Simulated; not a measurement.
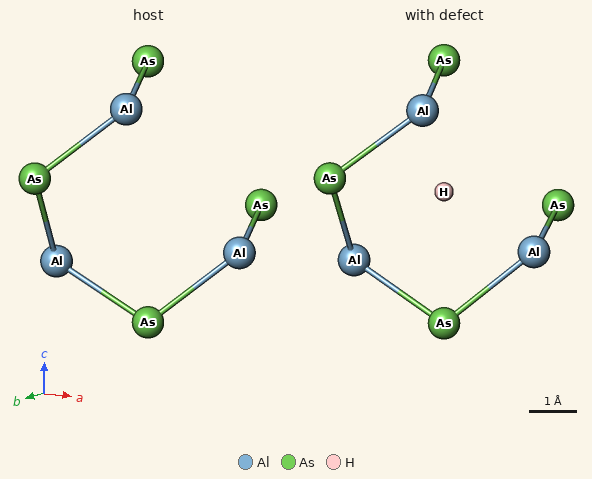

Left: perfect AlAs. Right: the same region with one point defect, after relaxing the atoms in a supercell of 16 sites. Style: ball-and-stick. Shown: the atoms within 4.6 Å of one point, in a slice 4.2 Å thick across the line of sight, from a free direction.

The calculation used DFT PBE, scalar-relativistic, plane waves, PAW. Settings: plane-wave cutoff 420 eV; k-point mesh 3 × 3 × 3; occupations gaussian; smearing width 0.01 eV; no spin polarisation. The cell is small and the k-mesh coarse, so the numbers are rough. A uniform background neutralises the charged cell. The axes drawn are those of the host's conventional cell.

### Which defect is it?

An extra hydrogen atom is put between the host's atoms (an interstitial).

The charge state of the cell is +1.

### How does the lattice respond?

The H atom starts at a place that has, in the undisturbed host, about 4 Al at 2.48 Å, 6 As at 2.86 Å around it and ends with 4 Al at 2.44 Å, 6 As at 2.89 Å. Of the host's atoms, an aluminium atom moves furthest from its site, by 0.04 Å.

Wall-clock times, where recorded: PBE single point (16 atoms), 5 s; PBE relaxation (17 atoms), 14 s. They ran on 4 threads of Arm Neoverse V1. Each time covers all that its run computed. The machines were shared, so the times are rough. The program was a development build.
